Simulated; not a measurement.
## A point defect in ZrO2: an electron-density study

Supercell: a = 8.90 Å, b = 8.90 Å, c = 8.90 Å, α = 107.50°, β = 110.54°, γ = 110.40°.

Method: DFT PBE, scalar-relativistic, plane waves, PAW.

Core electrons are frozen (PAW), so the maps are meaningful between the atoms, not at the nuclei.

### 1. The defect

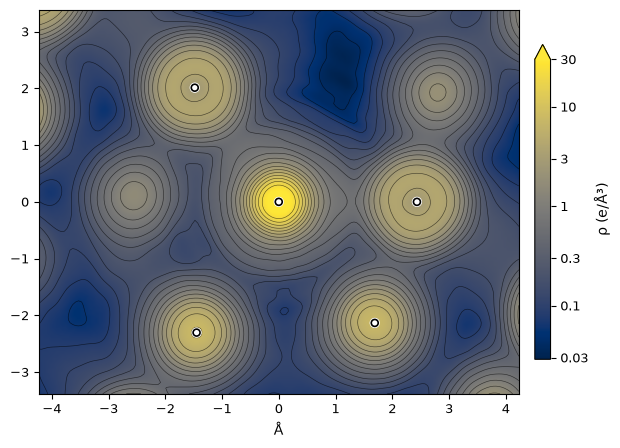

A point defect in ZrO2, in a 48-site supercell (relaxed): valence pseudo-density, on a plane through the defect site (centre) and two of its neighbours; periodic copies of the defect may show near the edges. Circles mark nuclei.

Host space group Pca2_1; k mesh 2×2×2, Gaussian smearing of 0.05 eV; spin-polarised. The whole host distorts in the relaxation (its database cell isn't a minimum at this level), so more than the defect changes. Periodic copies of the defect are only 8.9 Å apart, so its states may overlap. The defect started at one place with small seeded moments; other sites and spin states weren't tried.

> Which defect is it: interstitial H, Se on an oxygen site or an oxygen vacancy?

Se on an oxygen site: the site holds an atom whose density differs from that of its host twins. Counted by group, the number of valence electrons is unchanged (the map also holds any semicore shells that the PAW files keep).

### 2. States near the Fermi level

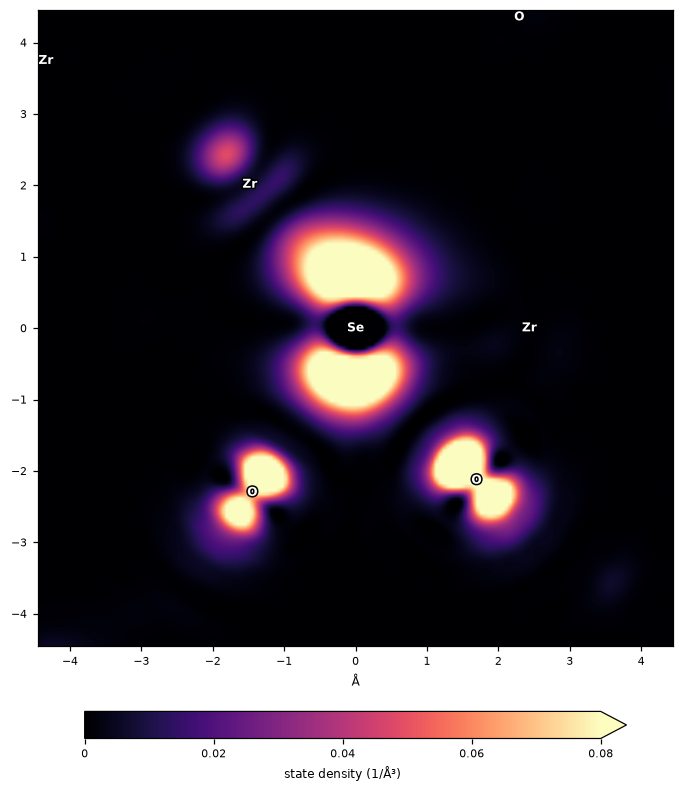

Se on an oxygen site in ZrO2 (48-site supercell, relaxed). Density of the Kohn–Sham states between −1.55 and −1.35 eV from the Fermi level (set midway between the highest filled and lowest empty level), scaled to one electron: a map on a plane through the defect site (centre) and two of its neighbours; periodic copies of the defect may show near the edges.

> Is this a localised defect state, and where does it sit?

The summed density of these states is localised: about 85 % of it stands above the even share that like atoms far from the site hold, and about 90 % lies on the 19 atoms within 3.5 Å of the site, out of 48. The largest shares are on the Se atom at the site (45 %), one O atom 2.7 Å from the site (10 %) and one O atom 2.7 Å from the site (under 10 %).
- Shares are sums over atomic cells sized by the Bader volumes.
- Projected on a minimal set of atomic orbitals, a measure other than the cells, its character is Se 4p (50 %), O 2p (40 %) and Zr 4d (10 %).
- The window holds 2 spin-orbitals, filled.
- The perfect supercell's gap on this k mesh is 3.9 eV (semilocal functionals narrow gaps, and a coarse mesh can miss the band edges).

### 3. Changing the charge

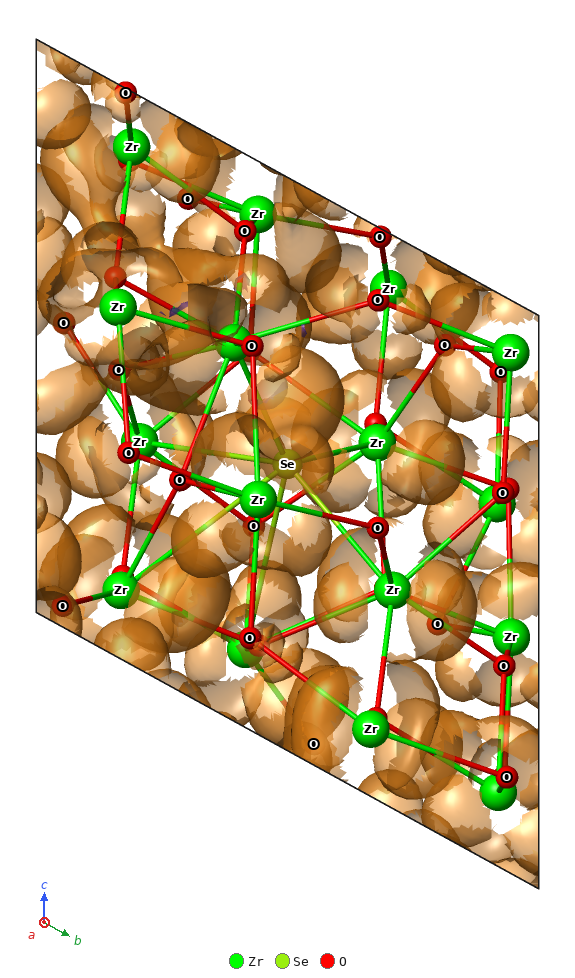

*Se on an oxygen site in ZrO2 (48-site supercell, charge −1 at the neutral defect's positions). Change of density from the neutral defect, for each electron added, positive where density is gained: orange surfaces at +0.003 and purple ones at −0.003 1/Å³, in the supercell (defect at the centre) seen along the a axis (the regions close to the nuclei are left out). Cores are masked to 1.0 Å (Zr), 0.8 Å (Se) and 0.6 Å (O).*

Host space group Pca2_1; k mesh 2×2×2, Gaussian smearing of 0.05 eV; spin-polarised; the charge is compensated by a uniform background, with no correction for the cell's size. The whole host distorts in the relaxation (its database cell isn't a minimum at this level), so more than the defect changes. The Se atom has relaxed 0.5 Å away from where it was put; distances are from its end position. Periodic copies of the defect are only 8.9 Å apart, so its states may overlap. The defect started at one place with small seeded moments; other sites and spin states weren't tried.

> Does the defect hold the charge?

The map is the change of the whole density, so it holds the host's screening as well as the carrier: under 10 % of it stands above the even share that like atoms far from the site hold, and about 40 % lies on the 19 atoms within 3.5 Å of the site, out of 48. Shares are sums over atomic cells sized by the Bader volumes. Neither charge state keeps a moment in this calculation; in the one with an odd electron count both spins share partly filled bands, which isn't shown to be the ground state. The charged cell has no gap at its Fermi level and the moment changes by less than the charge: the charge is exchanged largely with partly filled bands or levels, so in this small cell it isn't a clean charge state of the defect, whatever the isolated defect does.

Run times: 5 timed runs behind this (inputs of 48 atoms) took 13 s to 6.3 min of wall time each (median 3.8 min), on 4 threads of Arm Neoverse V1. Launch command: `dft run input.yaml --threads 4 --pin off --max-ram 10240MiB --backend cpu --events-out ev --progress --plain --runs-dir out`. The machines were shared, and the program was a development build.
